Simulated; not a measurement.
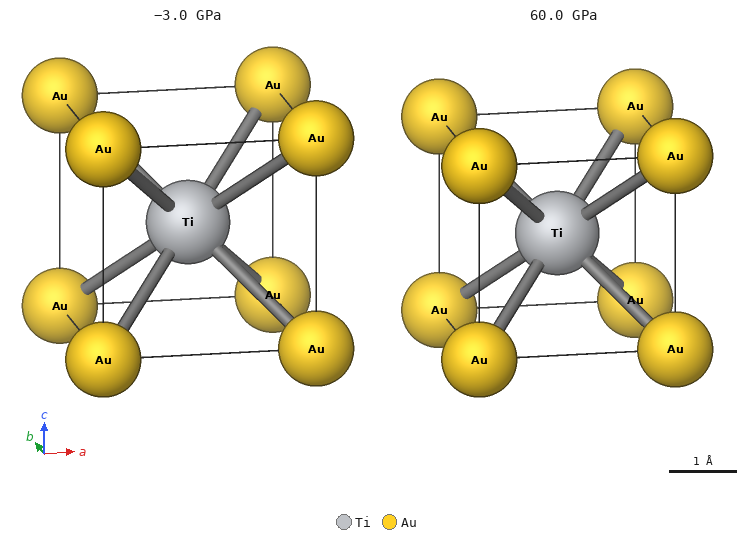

Solid TiAu (set up in Pm-3m), relaxed (cell and atoms) at several target pressures. The picture shows the first and the last member. The picture is a ball-and-stick view of the cell of the calculation, seen slightly off an axis.

Computed with an electronic-structure code: DFT r2SCAN, scalar-relativistic, plane waves, PAW. (plane-wave cutoff 500 eV; k-point mesh 14 × 14 × 14; occupations gaussian; smearing width 0.1 eV; no spin polarisation; cell and atoms relaxed; force threshold 0.008 eV/Å)

```csv
pressure (GPa),volume (Å³/atom),a (Å)
−3.0,17.387,3.264
0.0,17.036,3.242
3.0,?,?
8.0,16.267,3.192
15.0,15.726,3.157
30.0,14.817,3.095
60.0,13.555,3.004
```

Q: Fill in the missing row.

A: Murnaghan's form V = V₀(1 + B′P/B₀)^(−1/B′), with V₀ = 17.036 Å³ from the row at zero pressure, fits the other rows with B₀ = 158 GPa and B′ = 4.13 (largest miss 0.011 Å³). At 3.0 GPa it gives 17.036 × (1 + 4.13 × 3.0/158)^(−1/4.13) = 16.727 Å³ per atom. The calculation gives 16.728 Å³/atom (a = 3.222 Å). The estimate is 0.001 Å³/atom too low. From the first member to the last: Ti–Ti 3.264 → 3.004 Å, Au–Ti 2.827 → 2.602 Å.

The whole series:

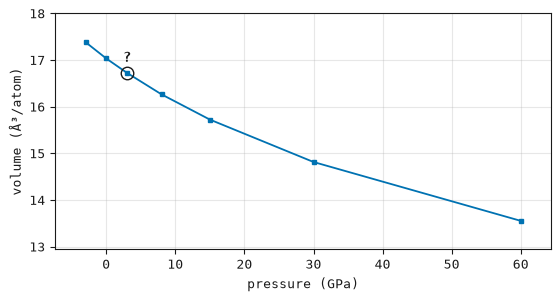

Whether another phase lies lower wasn't checked.

Time and hardware: 7 of the runs behind this (inputs of 2 atoms) needed 35 to 49 s of wall time each (median 36 s), on one thread of Arm Neoverse V1. Among them: r2SCAN cell relaxation, 49 s. Launch command: `dft run input.yaml --threads 1 --pin off --max-ram 2560MiB --backend cpu --events-out ev --progress --plain --runs-dir out`. The hosts were shared with other jobs. The program was a development build.
